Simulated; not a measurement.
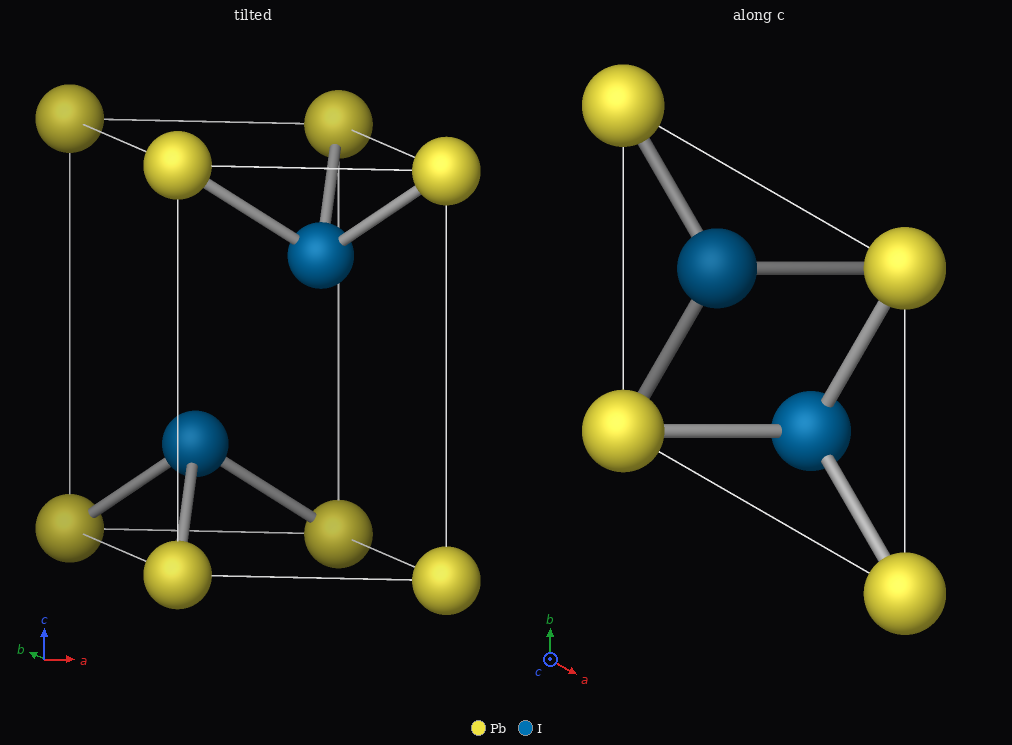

The figure gives a ball-and-stick picture of the atoms, viewed slightly off an axis and along the c axis. The conventional unit cell is drawn as a box. Cell: a = 4.724 Å, b = 4.724 Å, c = 7.285 Å, α = 90.00°, β = 90.00°, γ = 120.00°.

Write a short crystallographic description.

- The structure is one of PbI2.
- It is primitive hexagonal, space group P-3m1 (No. 164).
- Type of structure: cadmium iodide (CdI₂, 1T) type.
- It has 3 atoms to the cell (1 Pb, 2 I).
- Each Pb has six I in an octahedral arrangement at about 3.3 Å. Each I atom has three Pb in a trigonal pyramidal arrangement at about 3.3 Å around it.
- The contacts within bonding distance build PbI2 layers parallel to (001).

Origin of the cell: a structure based on an entry of the Crystallography Open Database. The cell was then strained or its atoms displaced on purpose. It went into a calculation with the program.

The r2SCAN single point behind this (3 atoms in its input) took 7.5 s (wall time) on 4 threads of Arm Neoverse N1, with a peak memory of 0.79 GiB. The host was shared, and the program was a development build.
